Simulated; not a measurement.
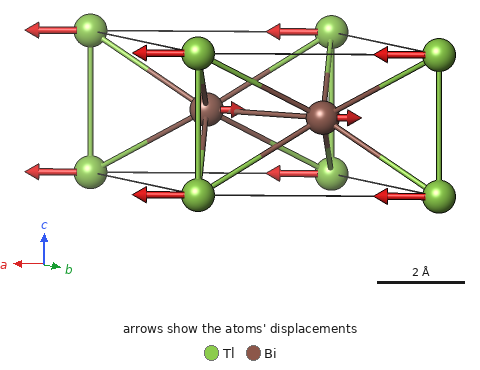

One vibrational mode of crystalline TlBi2 at the zone centre. Displacements are drawn as red arrows; their common scale and sign are arbitrary. Style: ball-and-stick. Shown: the cell of the calculation, from a free direction.

Method: DFT LDA, scalar-relativistic, plane waves, PAW.

Input
```yaml
crystal:
  lattice:
    - [5.5872567706, 0.0, 0.0]
    - [-2.7936283853, 4.8387063008, 0.0]
    - [0.0, 0.0, 3.2961253004]
  atoms:
    - { symbol: Tl, position: [0.0, 0.0, 0.0] }
    - { symbol: Bi, position: [0.6666666667, 0.3333333333, 0.5] }
    - { symbol: Bi, position: [0.3333333333, 0.6666666667, 0.5] }
basis:
  ecutwfc: 420
kpoints:
  mp_grid: { grid: [12, 12, 12] }
hamiltonian:
  xc: lda
scf:
  occupations: { method: fermi_dirac, width: 0.15 }
output:
  eigenvalues: true
phonons:
  method: dfpt
  eigenvectors: true
```

Command:
```bash
dft run input.yaml --threads 1 --pin off --max-ram 3072MiB --backend cpu --events-out ev --progress --plain --runs-dir out
```

The frequencies depend somewhat on the k-mesh and the smearing.

What mode is this, and where does it lie in the spectrum?

This is the E₁u mode (doubly degenerate; one member of the set is drawn) at 55 cm⁻¹, optical level 3 of 4, counted from below, infrared-active by symmetry. The Tl sublattice moves against the Bi sublattice, along a; the kinetic energy is shared as Tl 67 %, Bi 33 %. In this calculation the crystal has no gap, so free carriers would screen its infrared response.

The LDA phonon run behind this took 5.8 min on one thread of Arm Neoverse V1, with a peak memory of 2.1 GiB. The host was shared, and the program was a development build.
